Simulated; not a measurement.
Ca: several calculations on one system

Part 1: Relaxation

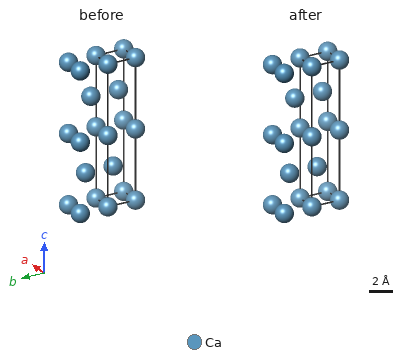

The structure of solid Ca (set up in P6_3/mmc) before (left) and after (right) a relaxation, at one scale.

A spheres-only model of the cell of the calculation, repeated 1 × 2 × 1 with one cell outlined, seen from a free direction.

Case: biaxial strain in the a-b plane of -6.0 %; c and atoms relaxed.

Theory: DFT PBE, scalar-relativistic, plane waves, PAW.

Input
```yaml
crystal:
  lattice:
    - [3.6680741506, 0.0, 0.0]
    - [-1.8340370753, 3.1766453974, 0.0]
    - [0.0, 0.0, 13.2696655246]
  atoms:
    - { symbol: Ca, position: [0.0, 0.0, 0.0] }
    - { symbol: Ca, position: [0.3333333333, 0.6666666667, 0.25] }
    - { symbol: Ca, position: [0.0, 0.0, 0.5] }
    - { symbol: Ca, position: [0.6666666667, 0.3333333333, 0.75] }
basis:
  ecutwfc: 420
kpoints:
  mp_grid: { grid: [15, 15, 4] }
hamiltonian:
  xc: pbe
scf:
  occupations: { method: gaussian, width: 0.1 }
output:
  forces: true
  stress: true
  eigenvalues: true
relax:
  adjacent_minimum: "off"
  f_tol: 0.008
  max_steps: 40
  cell: { stress_tol: 0.015, fix: [a, b, gamma] }
```

Run as
```bash
dft run input.yaml --threads 1 --pin off --max-ram 2560MiB --backend cpu --events-out ev --progress --plain --runs-dir out
```

Question: What changed between the two?

Answer: After 2 accepted moves (3 points after the start) the energy has fallen by 1.7 meV per atom. All forces vanish by symmetry, so only the cell relaxes. Pressure: 1.84 GPa at the start and 2.20 GPa at the end. The SCF was repeated once at an unchanged geometry on a basis and grid sized afresh for the cell, which shifted the energy by less than 0.05 meV per atom at most. The atoms keep their places relative to the cell (all moves are under 0.005 Å). Cell: a = b unchanged at 3.668 Å, c 13.270 → 13.043 Å (−1.7 %). Volume −1.7 %. Near-neighbour distances that change, for instance: Ca1–Ca2 3.936 → 3.888 Å. The space group stays P6_3/mmc (No. 194).

Part 2: Relaxation

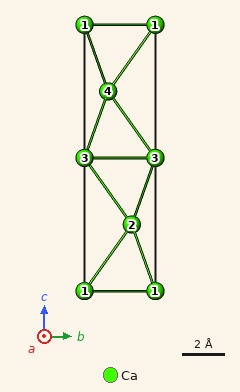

This is the input geometry for a relaxation of a crystal of Ca (set up in P6_3/mmc). The picture is a ball-and-stick view of the cell of the calculation, seen along the a axis.

Computed with an electronic-structure code, DFT PBE, scalar-relativistic, plane waves, PAW.

Input
```yaml
crystal:
  lattice:
    - [3.9575547823, 0.0, 0.0]
    - [-1.9787773911, 3.4273429783, 0.0]
    - [0.0, 0.0, 12.86942104]
  atoms:
    - { symbol: Ca, position: [0.0, 0.0, 0.0] }
    - { symbol: Ca, position: [0.33333333, 0.66666667, 0.25] }
    - { symbol: Ca, position: [0.0, 0.0, 0.5] }
    - { symbol: Ca, position: [0.66666667, 0.33333333, 0.75] }
basis:
  ecutwfc: 420
kpoints:
  mp_grid: { grid: [12, 12, 4] }
hamiltonian:
  xc: pbe
scf:
  occupations: { method: gaussian, width: 0.1 }
output:
  forces: true
  stress: true
  eigenvalues: true
  write_density: true
  write_potential: true
  elf: true
  volumetric_format: npy
relax:
  adjacent_minimum: "off"
  f_tol: 0.005
  max_steps: 80
  cell: { stress_tol: 0.05 }
```

Command:
```bash
dft run input.yaml --threads 1 --pin off --max-ram 2560MiB --backend cpu --events-out ev --progress --plain --runs-dir out
```

Q: Where does the relaxation end?

A: No atom moves by more than 0.005 Å relative to the cell. The volume changes by −3.2 %, with a = b 3.958 → 3.902 Å (−1.4 %), c 12.869 → 12.809 Å (−0.5 %). Some distances before and after: Ca1–Ca1 3.958 → 3.902 Å, Ca1–Ca2 3.946 → 3.915 Å. The space group stays P6_3/mmc (No. 194). After 2 accepted moves (3 points after the start) the energy has fallen by 2.5 meV per atom. All forces vanish by symmetry, so only the cell relaxes. Pressure: −0.52 GPa at the start and 0.01 GPa at the end. The SCF was repeated once at an unchanged geometry on a basis and grid sized afresh for the cell, which shifted the energy by 0.1 meV per atom at most. Cost: 46 s on 1 thread of Arm Neoverse V2 (shared host), peak memory 0.48 GiB.

After the run, drawn alike:

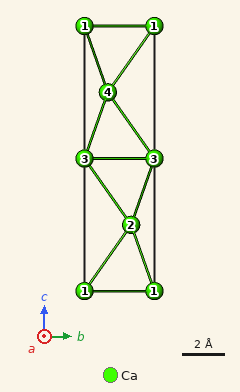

Part 3: A change

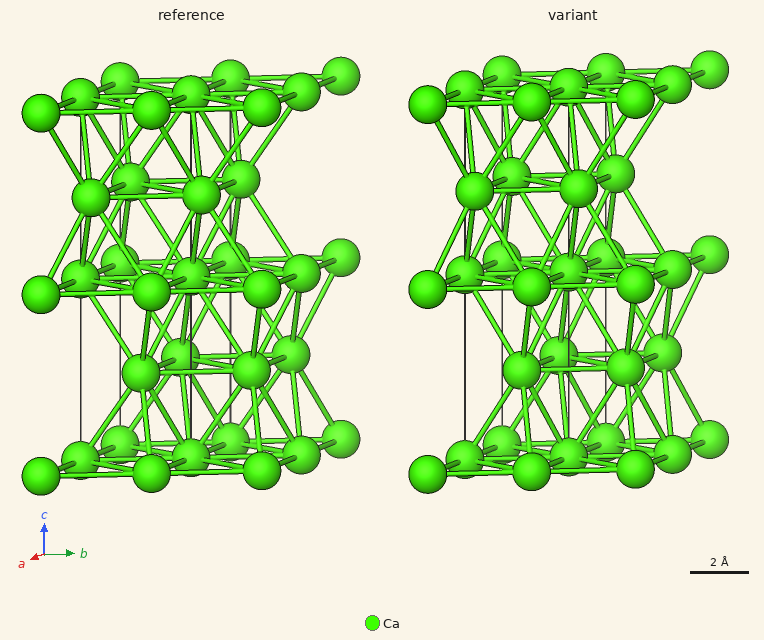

Left: crystalline Ca (set up in P6_3/mmc). Right: the same structure after one change, at the same scale. Style: ball-and-stick. Shown: the cell of the calculation, repeated 2 × 2 × 1 with one cell outlined, slightly off an axis.

The calculation used DFT PBE, scalar-relativistic, plane waves, PAW. Set-up: plane-wave cutoff 420 eV; k-point mesh 15 × 15 × 4; occupations gaussian; smearing width 0.1 eV; no spin polarisation.

> What distinguishes the right structure from the left one?

Biaxial strain in the a–b plane, −6.0 %, is applied. The c axis and the atoms are relaxed.

> How do the computed properties respond?

The drawn cell changes as follows: a = b 3.902 → 3.668 Å (−6.0 %), c 12.809 → 13.043 Å (+1.8 %); the volume changes by −10.0 %. No atom moves by more than 0.005 Å relative to the cell. Some distances before and after: Ca–Ca 3.902 → 3.668 Å, Ca–Ca 3.915 → 3.888 Å. The space group stays P6_3/mmc (No. 194). The energy rises by 45.5 meV per atom. The pressure goes from 0.0 to 2.2 GPa. The principal stresses (compression positive) are 0.0 GPa along c and 3.3 GPa across it.
